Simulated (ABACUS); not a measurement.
**Geometry relaxation, with input and output: RbBr (part 2 of 3)**

Continued. System: RbBr (Fm-3m, 2 atoms in the cell). Method: Kohn-Sham DFT of a periodic cell, PBE, PseudoDojo NC SR 0.4.1 PBE standard, no spin polarisation (ABACUS 3.10.1); cutoff 1360.57 eV, 6×6×6 k-mesh, fermi-dirac of 0.05 eV. The structure derives from an entry of the Crystallography Open Database.

Geometry of the input (Å; fractional positions):
```
0.0000  3.4270  3.4270
3.4270  0.0000  3.4270
3.4270  3.4270  0.0000
Rb 0.0000  0.0000  0.0000
Br 0.5000  0.5000  0.5000
```

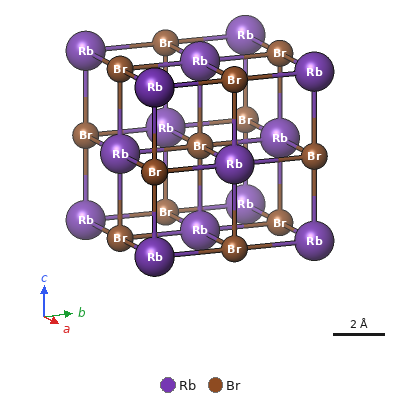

Fig. 1: The starting structure (ball-and-stick view of the cell 4 times as large as that of the calculation, set on its symmetry axes, seen slightly off an axis).

Output, continued
```
----------------------------------------------------------

 LCAO ALGORITHM --------------- ION=   1  ELEC=   4--------------------------------

 Density error is 0.000589199719399
----------------------------------------------------------
     Energy           Rydberg                 eV
----------------------------------------------------------
 E_KohnSham     -85.8765809631       -1168.4108258570
 E_Harris       -85.8719054745       -1168.3472125708
 E_Fermi        0.1827954020         2.4870590359
----------------------------------------------------------

 LCAO ALGORITHM --------------- ION=   1  ELEC=   5--------------------------------

 Density error is 0.000185521208793
----------------------------------------------------------
     Energy           Rydberg                 eV
----------------------------------------------------------
 E_KohnSham     -85.8765822369       -1168.4108431868
 E_Harris       -85.8755973612       -1168.3974432660
 E_Fermi        0.1833601428         2.4947427279
----------------------------------------------------------

 LCAO ALGORITHM --------------- ION=   1  ELEC=   6--------------------------------

 Density error is 2.94285057178e-05
----------------------------------------------------------
     Energy           Rydberg                 eV
----------------------------------------------------------
 E_KohnSham     -85.8765823238       -1168.4108443699
 E_Harris       -85.8762989832       -1168.4069893234
 E_Fermi        0.1835804117         2.4977396401
----------------------------------------------------------

 LCAO ALGORITHM --------------- ION=   1  ELEC=   7--------------------------------

 Density error is 6.96969447329e-06
----------------------------------------------------------
     Energy           Rydberg                 eV
----------------------------------------------------------
 E_KohnSham     -85.8765823261       -1168.4108444014
 E_Harris       -85.8766720585       -1168.4120652731
 E_Fermi        0.1836152149         2.4982131615
----------------------------------------------------------

 LCAO ALGORITHM --------------- ION=   1  ELEC=   8--------------------------------

 Density error is 4.47668101456e-07
----------------------------------------------------------
     Energy           Rydberg                 eV
----------------------------------------------------------
 E_KohnSham     -85.8765823262       -1168.4108444025
 E_Harris       -85.8765868409       -1168.4109058280
 E_Fermi        0.1836090290         2.4981289991
----------------------------------------------------------

 LCAO ALGORITHM --------------- ION=   1  ELEC=   9--------------------------------

 Density error is 1.66344027994e-08
----------------------------------------------------------
     Energy           Rydberg                 eV
----------------------------------------------------------
 E_KohnSham     -85.8765823262       -1168.4108444025
 E_KS(sigma->0) -85.8765823262       -1168.4108444025
 E_Harris       -85.8765823105       -1168.4108441893
 E_band         -7.8243850484        -106.4562200036
 E_one_elec     -19.4342099338       -264.4159912275
 E_Hartree      14.7625615164        200.8549536981
 E_xc           -24.5860287277       -334.5100818887
 E_Ewald        -56.6189051811       -770.3397249844
 E_entropy(-TS) -0.0000000000        -0.0000000000
 E_descf        0.0000000000         0.0000000000
 E_exx          0.0000000000         0.0000000000
 E_Fermi        0.1836086720         2.4981241417
----------------------------------------------------------

 charge density convergence is achieved
 final etot is -1168.4108444 eV
 EFERMI = 2.4981241417 eV

 STATE ENERGY(eV) AND OCCUPATIONS    NSPIN == 1
[... levels at 16 further k points ...]

 correction force for each atom along direction 1 is 4.05781e-15
 correction force for each atom along direction 2 is 2.78333e-15
 correction force for each atom along direction 3 is 5.42777e-15
------------------------------------------------------------------------------------------
 TOTAL-FORCE (eV/Angstrom)
------------------------------------------------------------------------------------------
                       Rb1         0.0000000000         0.0000000000         0.0000000000
                       Br1         0.0000000000         0.0000000000         0.0000000000
------------------------------------------------------------------------------------------

----------------------------------------------------------------
 TOTAL-STRESS (KBAR)
----------------------------------------------------------------
        10.4918972565         0.0000000000         0.0000000000
         0.0000000000        10.4918972565        -0.0000000000
         0.0000000000        -0.0000000000        10.4918972565
----------------------------------------------------------------
 TOTAL-PRESSURE: 10.491897 KBAR

 Largest gradient in force is 0.000000 eV/A.
 Threshold is 0.010000 eV/A.

 Largest gradient in stress is 10.491897 kbar.
 Threshold is 0.200000 kbar.

 Relaxation is not converged yet!
DIRECT COORDINATES
    atom                   x                   y                   z     mag                  vx                  vy                  vz
taud_Rb1            0.0000000000        0.0000000000        0.0000000000  0.0000        0.0000000000        0.0000000000        0.0000000000
taud_Br1            0.5000000000        0.5000000000        0.5000000000  0.0000        0.0000000000        0.0000000000        0.0000000000

                          Volume (Bohr^3) = 564.971322
                             Volume (A^3) = 83.720012

 Lattice vectors: (Cartesian coordinate: in unit of a_0)
            -0.000000           +3.472162           +3.472162
            +3.472162           +0.000000           +3.472162
            +3.472162           +3.472162           +0.000000
 Reciprocal vectors: (Cartesian coordinate: in unit of 2 pi/a_0)
            -0.144003           +0.144003           +0.144003
            +0.144003           -0.144003           +0.144003
            +0.144003           +0.144003           -0.144003

 -------------------------------------------
 STEP OF RELAXATION : 2
 -------------------------------------------

[... set-up of the moved cell ...]

 LCAO ALGORITHM --------------- ION=   2  ELEC=   1--------------------------------

 Density error is 0.001791573519
----------------------------------------------------------
     Energy           Rydberg                 eV
----------------------------------------------------------
 E_KohnSham     -85.8776585906       -1168.4254877303
 E_Harris       -85.8683803823       -1168.2992512312
 E_Fermi        0.1522181067         2.0710335899
----------------------------------------------------------

[... 5 further cycles ...]
 LCAO ALGORITHM --------------- ION=   2  ELEC=   7--------------------------------

 Density error is 0.000000031160
----------------------------------------------------------
     Energy           Rydberg                 eV
----------------------------------------------------------
 E_KohnSham     -85.8776724167       -1168.4256758450
 E_KS(sigma->0) -85.8776724167       -1168.4256758450
 E_Harris       -85.8776726858       -1168.4256795061
 E_band         -8.1601289695        -111.0242503997
 E_one_elec     -20.5829502341       -280.0454048349
 E_Hartree      15.1591631903        206.2509962996
 E_xc           -24.5714099057       -334.3111826112
 E_Ewald        -55.8824754671       -760.3200846984
 E_entropy(-TS) -0.0000000000        -0.0000000001
 E_descf        0.0000000000         0.0000000000
 E_exx          0.0000000000         0.0000000000
 E_Fermi        0.1520666650         2.0689731195
----------------------------------------------------------

 charge density convergence is achieved
 final etot is -1168.42567584501 eV
 EFERMI = 2.06897311946 eV

 STATE ENERGY(eV) AND OCCUPATIONS    NSPIN == 1
[... levels at 16 further k points ...]

 correction force for each atom along direction 1 is 0.000000
 correction force for each atom along direction 2 is 0.000000
 correction force for each atom along direction 3 is 0.000000
------------------------------------------------------------------------------------------
 TOTAL-FORCE (eV/Angstrom)
------------------------------------------------------------------------------------------
                       Rb1         0.0000000000         0.0000000000         0.0000000000
                       Br1         0.0000000000         0.0000000000         0.0000000000
------------------------------------------------------------------------------------------

----------------------------------------------------------------
 TOTAL-STRESS (KBAR)
----------------------------------------------------------------
         4.4811784762        -0.0000000000         0.0000000000
         0.0000000000         4.4811784762         0.0000000000
         0.0000000000         0.0000000000         4.4811784762
----------------------------------------------------------------
 TOTAL-PRESSURE: 4.481178 KBAR

 Largest gradient in force is 0.000000 eV/A.
 Threshold is 0.010000 eV/A.

 Largest gradient in stress is 4.481178 kbar.
 Threshold is 0.200000 kbar.

 Relaxation is not converged yet!
DIRECT COORDINATES
    atom                   x                   y                   z     mag                  vx                  vy                  vz
taud_Rb1            0.0000000000        0.0000000000        0.0000000000  0.0000        0.0000000000        0.0000000000        0.0000000000
taud_Br1            0.5000000000        0.5000000000        0.5000000000  0.0000        0.0000000000        0.0000000000        0.0000000000

                          Volume (Bohr^3) = 588.137252
                             Volume (A^3) = 87.152845

 Lattice vectors: (Cartesian coordinate: in unit of a_0)
            -0.000000           +3.518985           +3.518985
            +3.518985           +0.000000           +3.518985
            +3.518985           +3.518985           +0.000000
 Reciprocal vectors: (Cartesian coordinate: in unit of 2 pi/a_0)
            -0.142086           +0.142086           +0.142086
            +0.142086           -0.142086           +0.142086
            +0.142086           +0.142086           -0.142086

 -------------------------------------------
 STEP OF RELAXATION : 3
 -------------------------------------------

[... set-up of the moved cell ...]

 LCAO ALGORITHM --------------- ION=   3  ELEC=   1--------------------------------

 Density error is 0.000297448627
----------------------------------------------------------
     Energy           Rydberg                 eV
----------------------------------------------------------
 E_KohnSham     -85.8779580905       -1168.4295626356
 E_Harris       -85.8764739198       -1168.4093694571
 E_Fermi        0.2777574551         3.7790840514
----------------------------------------------------------

[... 5 further cycles ...]
 LCAO ALGORITHM --------------- ION=   3  ELEC=   7--------------------------------

 Density error is 0.000000027881
----------------------------------------------------------
     Energy           Rydberg                 eV
----------------------------------------------------------
 E_KohnSham     -85.8779607158       -1168.4295983556
 E_KS(sigma->0) -85.8779607158       -1168.4295983556
 E_Harris       -85.8779604922       -1168.4295953125
 E_band         -8.4908885921        -115.5244659361
 E_one_elec     -21.7487838764       -295.9073852897
 E_Hartree      15.5673586820        211.8047808854
 E_xc           -24.5576215460       -334.1235823536
 E_Ewald        -55.1389139754       -750.2034115977
 E_entropy(-TS) -0.0000000000        -0.0000000000
 E_descf        0.0000000000         0.0000000000
 E_exx          0.0000000000         0.0000000000
 E_Fermi        0.2777703524         3.7792595284
----------------------------------------------------------

 charge density convergence is achieved
 final etot is -1168.42959835555 eV
 EFERMI = 3.77925952844 eV

 STATE ENERGY(eV) AND OCCUPATIONS    NSPIN == 1
[... levels at 16 further k points ...]

 correction force for each atom along direction 1 is 0.000000
 correction force for each atom along direction 2 is 0.000000
 correction force for each atom along direction 3 is 0.000000
------------------------------------------------------------------------------------------
 TOTAL-FORCE (eV/Angstrom)
```

Time and hardware: the PBE cell relaxation behind this (2 atoms in its input) took 31 s on 4 MPI ranks of AMD EPYC 9R14 (Zen 4). Command: `OMP_NUM_THREADS=1 mpirun -np 4 abacus > log`. The host was shared with other jobs, which can slow a run.
